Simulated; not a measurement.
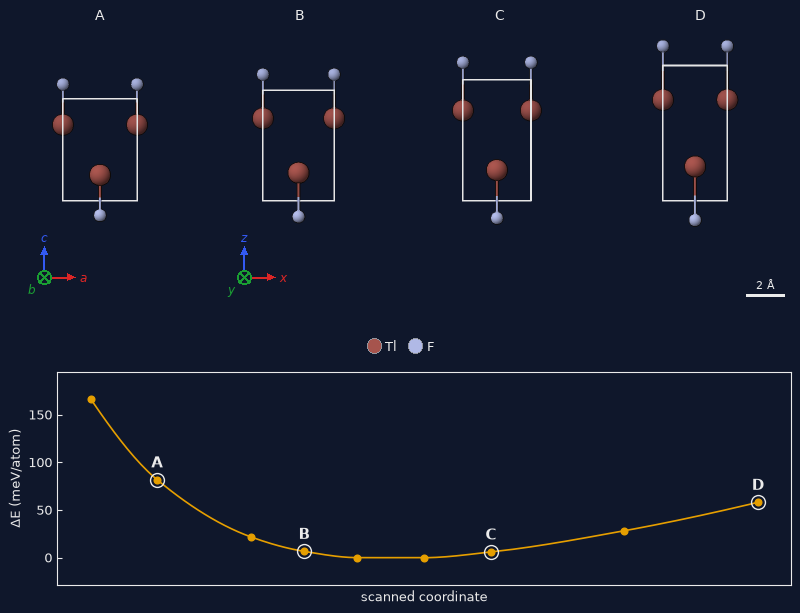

Frames of a one-coordinate scan of solid TlF (P4/nmm). x, y and z are the Cartesian axes of the input. Style: ball-and-stick. Shown: the cell of the calculation, repeated 1 × 2 × 1 with one cell outlined, along the b axis.

Method: DFT LDA, scalar-relativistic, plane waves, PAW. (plane-wave cutoff 420 eV; k-point mesh 8 × 8 × 4; occupations gaussian; smearing width 0.05 eV; no spin polarisation). Energies (free energies at the smearing named) are counted from the cell as listed in its source, which wasn't relaxed.

> Which coordinate changes from frame to frame?

The ratio of the cell's length along z to its lengths across, counted as 1 for the reference, is changed at fixed volume (a c/a path), with the atoms kept at their fractional coordinates. In the frames the relative ratio is 0.85 (A), 0.96 (B), 1.10 (C), 1.30 (D). The lowest computed point lies at the relative ratio 1.05 (0.0 meV/atom). At the ends of the scan the energy is 166.7 meV/atom (0.80) and 58.0 meV/atom (1.30). The unrelaxed reference is under a pressure of −3.9 GPa. The distortion keeps the space group P4/nmm. At the relative ratio 1.30 the cell of the drawing goes a 3.783 → 3.466 Å, b 3.783 → 3.466 Å, c 6.123 → 7.293 Å.

Limits of the set-up: without a dispersion correction the spacing of layers or molecules that only dispersion holds together is unreliable.

Time and hardware: 9 of the runs behind this (LDA single point; inputs of 4 atoms) took 3.9 to 5.9 s of wall time each (median 4.4 s), on one thread of Arm Neoverse V2. Launch command: `dft run input.yaml --threads 1 --pin off --max-ram 2560MiB --backend cpu --events-out ev --progress --plain --runs-dir out`. The hosts were shared, and the program was a development build.
